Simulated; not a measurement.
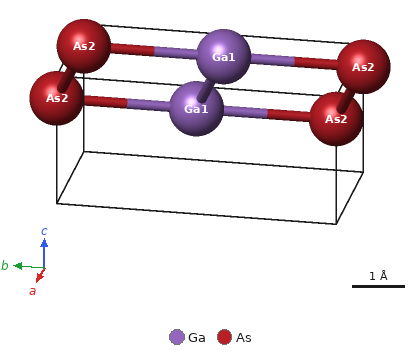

The structure (ball-and-stick view of the cell of the calculation, seen at an oblique angle; atoms are numbered from 1 in the order of the input).

# Mending a single-point calculation on GaAs

System: GaAs (2 atoms in the cell, total charge +6).
Method of the first run: DFT, PBE, plane waves, PAW, no spin polarisation.

The structure derives from a Materials Project entry. Some settings of this run were made unusual or wrong on purpose. Text and figures count atoms from 1; the logs count them from 0 in places.

**Input file, the first run**
```yaml
crystal:
  lattice:
    - [2.7360227188, 0.0, 0.0]
    - [0.0, 5.5240077163, 0.0]
    - [0.0, 0.0, 2.6706973174]
  atoms:
    - { symbol: Ga, position: [0.0, 0.5, 0.8247705927] }
    - { symbol: As, position: [0.0, 0.0, 0.8252294073] }
basis:
  ecutwfc: 420
kpoints:
  mp_grid: { grid: [24, 12, 24] }
hamiltonian:
  xc: pbe
scf:
  occupations: { method: gaussian, width: 0.15 }
  max_iter: 60
output:
  forces: true
  eigenvalues: true
  stress: true
total_charge: 6
```

Command:
```bash
dft run input.yaml --threads 1 --pin off --max-ram 2560MiB --backend cpu --events-out ev --progress --plain --runs-dir out
```

Hardware: 1 thread of AMD EPYC (Zen 5), 32 GiB of memory available, shared host.

**Output, shortened to warnings, some set-up lines, iterations and results (the first run)**
```
Basis set: ecut = 420 eV, 803 PW (Γ), exchange–correlation on 40×80×36 points (8 copies of the dense FFT grid, shifted against one another)
Symmetry: 4 space group operations
k-points: 1183 of 6912 (time reversal used)
Initial density: superposition of atomic densities (neutral atoms scaled as one to the charged cell's electrons: chi_scale 0, normalization atom), corrected by the library's trained network
[...]
SCF iter   1: F=—  HF=-8750.175550 eV  |F-HF|=—  |Δ(HF+E_count)|=         —  Δρ=7.00e-1  dr2=1.09e2  ethr=1.77e-3  ⟨swp⟩=5.3  Hψ=99810  notcnv=0
SCF iter   2: F=—  HF=-8692.036140 eV  |F-HF|=—  |Δ(HF+E_count)|=    5.81e1  Δρ=2.92e-1  dr2=1.97e1  ethr=1.77e-3  ⟨swp⟩=4.4  Hψ=62808  notcnv=0  defer=11
SCF iter   3: F=—  HF=-8683.191406 eV  |F-HF|=—  |Δ(HF+E_count)|=    8.84e0  Δρ=2.07e-2  dr2=9.08e-2  ethr=1.77e-3  ⟨swp⟩=5.9  Hψ=60316  notcnv=0  defer=37
SCF iter   4: F=—  HF=-8683.242528 eV  |F-HF|=—  |Δ(HF+E_count)|=   5.11e-2  Δρ=1.51e-2  dr2=4.41e-2  ethr=4.13e-4  ⟨swp⟩=2.7  Hψ=37829  notcnv=0  defer=7
SCF iter   5: F=—  HF=-8683.340336 eV  |F-HF|=—  |Δ(HF+E_count)|=   9.78e-2  Δρ=2.27e-2  dr2=1.02e-1  ethr=2.00e-4  ⟨swp⟩=2.9  Hψ=41049  notcnv=0  defer=11
SCF iter   6: F=—  HF=-8683.285137 eV  |F-HF|=—  |Δ(HF+E_count)|=   5.52e-2  Δρ=9.33e-3  dr2=1.74e-2  ethr=2.00e-4  ⟨swp⟩=2.0  Hψ=37766  notcnv=0  defer=2
SCF iter   7: F=—  HF=-8683.275296 eV  |F-HF|=—  |Δ(HF+E_count)|=   9.84e-3  Δρ=8.77e-4  dr2=1.59e-4  ethr=7.90e-5  ⟨swp⟩=2.0  Hψ=35180  notcnv=0  defer=1
SCF iter   8: F=—  HF=-8683.275203 eV  |F-HF|=—  |Δ(HF+E_count)|=   9.29e-5  Δρ=1.36e-4  dr2=3.85e-6  ethr=7.21e-7  ⟨swp⟩=2.1  Hψ=24768  notcnv=0  defer=7
SCF iter   9: F=—  HF=-8683.275090 eV  |F-HF|=—  |Δ(HF+E_count)|=   1.13e-4  Δρ=1.08e-5  dr2=3.08e-8  ethr=4.55e-10  ⟨swp⟩=6.0  Hψ=118401  notcnv=0
SCF iter  10: F=-8683.275090 eV  HF=-8683.275090 eV  |F-HF|=1.90e-9  |Δ(HF+E_count)|=   2.87e-8  Δρ=2.04e-6  dr2=6.88e-10  ethr=1.40e-10  ⟨swp⟩=2.4  Hψ=57212  notcnv=0
SCF 1 converged in 10 iterations: F = -8683.275090 eV  dr2 = 6.88e-10
SCF converged after 10 iterations
Free energy (F): -8683.275090 eV
Harris-Foulkes:  -8683.275090 eV  (|F-HF|=1.90e-9)
Internal energy: -8683.275087 eV  (E = F + TS)
E sigma→0 (E₀):  -8683.275088 eV
Entropy (-TS):   -0.000003 eV (-0.001 meV/atom)
Fermi energy:    3.019553 eV
--- Per-component energies (eV) ---
  E_band       = -330.360149
  E_kinetic    = 151.762358
  E_local      = -3482.878444  (includes V_loc(G=0)·N_el)
  E_nonlocal   = -230.785537
  E_hartree    = 1761.439811
  E_xc         = -84.824895
  E_vxc        = -55.675389  (∫ρ·V_xc dr)
  E_paw        = -3853.945833  (= ΣΔE_a)
  E_vpaw       = -235.662988  (= ΣTr[D̂ρ^β])
  E_aug_tail   = -0.000129  (compensation charges beyond the density's cutoff)
  E_ewald      = -2944.042418
  E_smearing   = -0.000003  (= −TS)
  E_closure    = -0.000000  (closes the sum)
  E_deformation_potential = 95.010719  (in the stress; not in F)
  Σ components = -8683.275090   (vs F -8683.275090, Δ=0.00e0)
--- Forces (eV/Å), atoms counted from 1 ---
  atom   1  Ga    -0.00000000     0.00000000    -0.00164743
  atom   2  As     0.00000000     0.00000000     0.00218435
  max |Σ_I F_I| component: 5.37e-4 eV/Å
--- Stress (GPa, compression-positive) ---
       75.629638      -0.000000       0.000000
       -0.000000      67.462098      -0.000000
        0.000000      -0.000000      86.838728
  P = ⅓ Tr σ = 76.6435 GPa (766.435 kbar)
```

Q: What should be changed in this input?

A: This input holds a deliberate fault: a charge that the system can't hold (`total_charge`). So large a charge makes the cell unphysical, and its energy depends on the uniform background. The program still converged; that alone doesn't make its numbers results for the intended system.

A run of the same system that converges differs from this input as follows (lines with − go, lines with + come):
```diff
-  max_iter: 60
-total_charge: 6
```

**Output, shortened to warnings, some set-up lines, iterations and results (the second run)**
```
Basis set: ecut = 420 eV, 803 PW (Γ), exchange–correlation on 40×80×36 points (8 copies of the dense FFT grid, shifted against one another)
Symmetry: 4 space group operations
k-points: 1183 of 6912 (time reversal used)
Initial density: superposition of atomic densities (neutral atoms: chi_scale 0, normalization atom), corrected by the library's trained network
[...]
SCF iter   1: F=—  HF=-8639.016124 eV  |F-HF|=—  |Δ(HF+E_count)|=         —  Δρ=1.05e-3  dr2=4.05e-4  ethr=1.77e-3  ⟨swp⟩=5.0  Hψ=91446  notcnv=0
SCF iter   2: F=—  HF=-8639.015804 eV  |F-HF|=—  |Δ(HF+E_count)|=   3.20e-4  Δρ=7.37e-4  dr2=1.89e-4  ethr=1.45e-6  ⟨swp⟩=2.6  Hψ=47558  notcnv=0
SCF iter   3: F=—  HF=-8639.015874 eV  |F-HF|=—  |Δ(HF+E_count)|=   7.07e-5  Δρ=3.30e-4  dr2=2.50e-5  ethr=6.74e-7  ⟨swp⟩=2.0  Hψ=37739  notcnv=0
SCF iter   4: F=—  HF=-8639.015839 eV  |F-HF|=—  |Δ(HF+E_count)|=   3.56e-5  Δρ=1.55e-4  dr2=4.88e-6  ethr=8.95e-8  ⟨swp⟩=2.0  Hψ=37306  notcnv=0
SCF iter   5: F=—  HF=-8639.015839 eV  |F-HF|=—  |Δ(HF+E_count)|=   2.24e-7  Δρ=7.94e-5  dr2=1.79e-6  ethr=1.74e-8  ⟨swp⟩=2.0  Hψ=33489  notcnv=0
SCF iter   6: F=—  HF=-8639.015840 eV  |F-HF|=—  |Δ(HF+E_count)|=   8.81e-7  Δρ=3.87e-5  dr2=3.76e-7  ethr=6.40e-9  ⟨swp⟩=2.0  Hψ=31408  notcnv=0
SCF iter   7: F=-8639.015840 eV  HF=-8639.015840 eV  |F-HF|=1.48e-8  |Δ(HF+E_count)|=   1.91e-7  Δρ=7.85e-6  dr2=2.40e-8  ethr=3.57e-10  ⟨swp⟩=5.9  Hψ=98001  notcnv=0
SCF 1 converged in 7 iterations: F = -8639.015840 eV  dr2 = 2.40e-8
SCF converged after 7 iterations
Free energy (F): -8639.015840 eV
Harris-Foulkes:  -8639.015840 eV  (|F-HF|=1.48e-8)
Internal energy: -8639.006556 eV  (E = F + TS)
E sigma→0 (E₀):  -8639.011198 eV
Entropy (-TS):   -0.009284 eV (-4.642 meV/atom)
Fermi energy:    9.964326 eV
--- Per-component energies (eV) ---
  E_band       = -270.653697
  E_kinetic    = 217.009595
  E_local      = -3460.675360  (includes V_loc(G=0)·N_el)
  E_nonlocal   = -248.237762
  E_hartree    = 1766.006884
  E_xc         = -148.366125
  E_vxc        = -137.113444  (∫ρ·V_xc dr)
  E_paw        = -3820.701247  (= ΣΔE_a)
  E_vpaw       = -173.657612  (= ΣTr[D̂ρ^β])
  E_aug_tail   = -0.000123  (compensation charges beyond the density's cutoff)
  E_ewald      = -2944.042418
  E_smearing   = -0.009284  (= −TS)
  E_closure    = -0.000000  (closes the sum)
  Σ components = -8639.015840   (vs F -8639.015840, Δ=0.00e0)
--- Forces (eV/Å), atoms counted from 1 ---
  atom   1  Ga     0.00000000     0.00000000     0.00028648
  atom   2  As    -0.00000000     0.00000000    -0.00028634
  max |Σ_I F_I| component: 1.39e-7 eV/Å
--- Stress (GPa, compression-positive) ---
       -0.208197      -0.000000      -0.000000
       -0.000000      -0.961072      -0.000000
       -0.000000      -0.000000       1.407071
  P = ⅓ Tr σ = 0.0793 GPa (0.793 kbar)
```

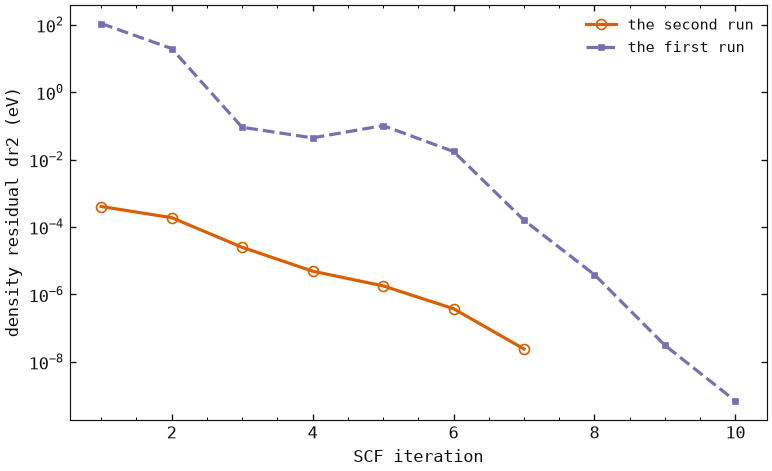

Convergence of the two runs: density residual dr2 against the SCF iteration. The second run takes 7 iterations in all, and the first run takes 10.

**The two runs side by side**

| quantity | the first run | the second run |
| --- | --- | --- |
| outcome | converged | converged |
| free energy per atom (eV) | −4341.6375 | −4319.5079 |
| energy per atom, smearing taken to zero (eV) | −4341.6375 | −4319.5056 |
| gap on the mesh (eV) | 0.61 | 0.00 |
| pressure (GPa) | 76.64 | 0.08 |
| largest force (eV/Å) | 0.002 | 0.000 |
| SCF iterations | 10 | 7 |
| irreducible k-points | 1183 | 1183 |
| plane waves at Γ | 803 | 803 |
| wall time (shared host) | 31 s | 22 s |

The total energies belong to different systems, so their difference says nothing on which is more stable or more accurate. The gap of 0.61 eV on the mesh closes. The pressure goes from 76.64 to 0.08 GPa. A charged cell is computed with a uniform neutralising background, so its energy and pressure depend on the cell and aren't those of a real crystal. The SCF takes 7 iterations against 10.
